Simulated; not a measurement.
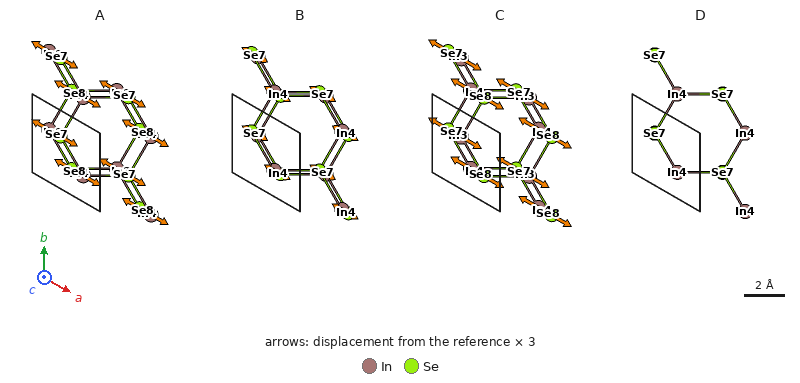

Energy scan for a crystal of InSe (P6_3/mmc), in which a normal mode at the zone centre (one arbitrary combination within a set of 2 degenerate modes) is frozen in with the cell fixed, the amplitude being the largest displacement of an atom. A ball-and-stick model of the cell of the calculation, repeated 2 × 2 × 1 with one cell outlined, seen along the c axis. Orange arrows: displacements from the reference.

Method: DFT PBEsol, scalar-relativistic, plane waves, PAW. Set-up: plane-wave cutoff 420 eV; k-point mesh 12 × 12 × 2; occupations gaussian; smearing width 0.05 eV; no spin polarisation. Energies (free energies at the smearing named) are counted from the relaxed crystal.

### Order these geometries by energy, lowest first.

Lowest first: D (the amplitude 0.00 Å, 0.0 meV/cell), B (the amplitude −0.20 Å, 9.8 meV/cell), A (the amplitude 0.35 Å, 29.0 meV/cell), C (the amplitude −0.40 Å, 37.2 meV/cell). Over the whole scan: the harmonic wavenumber of the mode is 13 cm⁻¹, a stable vibration. The lowest computed point lies at the amplitude 0.00 Å (0.0 meV/cell). At the ends of the scan the energy is 37.2 meV/cell (−0.40 Å) and 37.2 meV/cell (0.40 Å). The well is symmetric.

Limits of the set-up: layers or molecules are held without a dispersion correction, so any spacing between them is unreliable.

Wall-clock times, where recorded: PBEsol single point (7 runs, 8 atoms), 12 to 62 s each; PBEsol phonon run, 2.8 min. They ran on 2 threads of Intel Xeon Platinum 8375C (Ice Lake) or Intel Xeon Platinum 8488C (Sapphire Rapids). This isn't a like-for-like benchmark. The hosts were shared, so the times are rough. The program was a development build.
